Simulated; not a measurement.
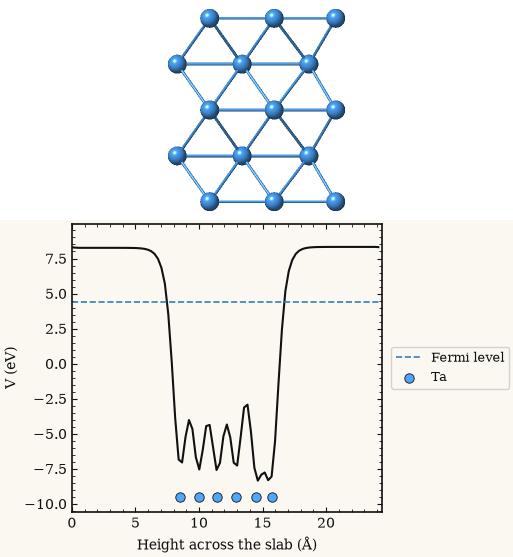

Plane-averaged electrostatic potential energy of an electron across the slab; circles at the bottom mark the heights of the atoms (positions after relaxation). The structure is drawn too. System: a (110) slab cut from Ta (Fm-3m), 6 atoms in the cell. Level of theory: DFT PBEsol, scalar-relativistic, plane waves, PAW, no spin polarisation, 10×7×1 k mesh, 420 eV cutoff, Gaussian smearing of 0.1 eV.

The work function is 3.94 eV at the right face and 3.87 eV at the left. The vacuum levels differ by 0.07 eV, so the slab carries a dipole along its normal. Atoms held fixed in the relaxation can make the faces differ, or add to their difference. The outermost atoms are 7.2 Å apart, which leaves 17.2 Å of vacuum in a cell 24.4 Å high.

Spin-orbit coupling is left out, which matters for Ta.

A run of the PBEsol relaxation behind this (6 atoms in its input) took 1.8 min on one thread of Intel Xeon Platinum 8259CL (Skylake/Cascade Lake), with a peak memory of 0.63 GiB. The host was shared, and the program was a development build.
